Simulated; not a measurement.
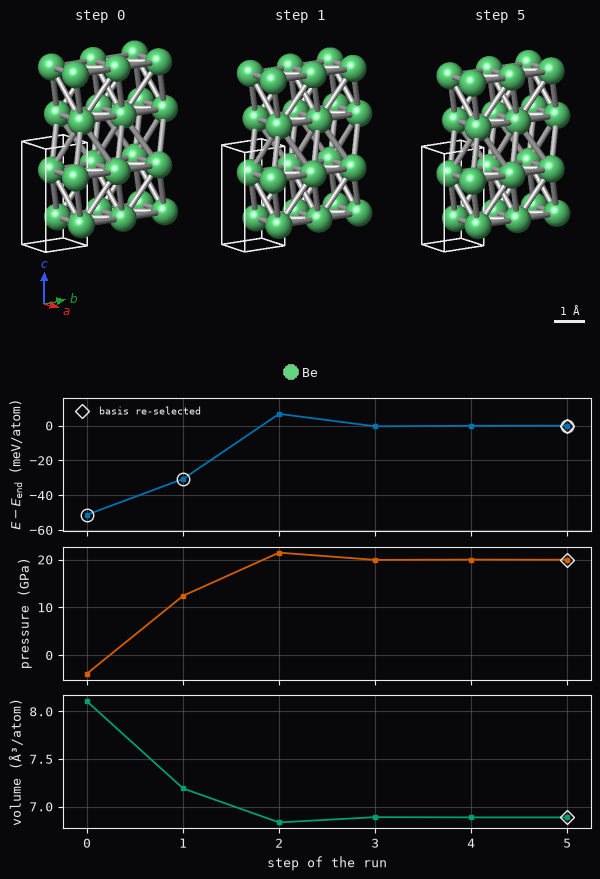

Frames of a relaxation of solid Be (set up in P6_3/mmc), marked on the history of the run. Style: ball-and-stick. Shown: the cell of the calculation, repeated 2 × 3 × 2 with one cell outlined, slightly off an axis.

The run lets cell and atoms move.

All numbers below come from Kohn-Sham DFT of a periodic cell, PBEsol, built-in PAW.

The input:
```yaml
crystal:
  lattice:
    - [2.2853, 0.0, 0.0]
    - [-1.14265, 1.9791278553, 0.0]
    - [0.0, 0.0, 3.5842]
  atoms:
    - { symbol: Be, position: [0.6666666667, 0.3333333333, 0.75] }
    - { symbol: Be, position: [0.3333333333, 0.6666666667, 0.25] }
hamiltonian:
  xc: pbesol
  pseudopotentials: { kind: paw }
kpoints:
  mp_grid: { grid: [13, 13, 8] }
scf:
  occupations: { method: fermi_dirac, width: 0.05 }
output:
  forces: true
  stress: true
  eigenvalues: true
relax:
  f_tol: 0.01
  max_steps: 40
  cell: { stress_tol: 0.05, p_target: 20.0 }
```

Run as
```bash
dft run input.yaml --threads 2 --pin off --max-ram 5632MiB --backend cpu --events-out ev --progress --plain --runs-dir out
```

> What happens along the run?

The atoms keep their places relative to the cell (all moves are under 0.005 Å). The drawn cell changes as follows: a = b 2.285 → 2.161 Å (−5.5 %), c 3.584 → 3.407 Å (−5.0 %); the volume changes by −15.0 %. Among the contacts that change: Be–Be 2.285 → 2.161 Å, Be–Be 2.225 → 2.111 Å. The space group stays P6_3/mmc (No. 194). Over 4 accepted moves (5 points after the start) the energy rises by 51.1 meV per atom. With the target pressure of 20 GPa, the enthalpy E + pV changes by −101 meV per atom. All forces vanish by symmetry, so only the cell relaxes. Pressure: −3.85 GPa at the start and 19.97 GPa at the end. The SCF was repeated once at an unchanged geometry on a basis and grid sized afresh for the cell, which shifted the energy by 0.1 meV per atom at most. From step 0 to 1: volume −11.3 %, energy +20.5 meV per atom. From step 1 to 5: volume −4.2 %, energy +30.6 meV per atom.

Cost: the PBEsol cell relaxation behind this (2 atoms in its input) needed 1.2 s of wall time on 2 threads of AMD EPYC 9R45 (Zen 5), with a peak memory of 0.35 GiB. The host was shared with other jobs. The program was a development build.
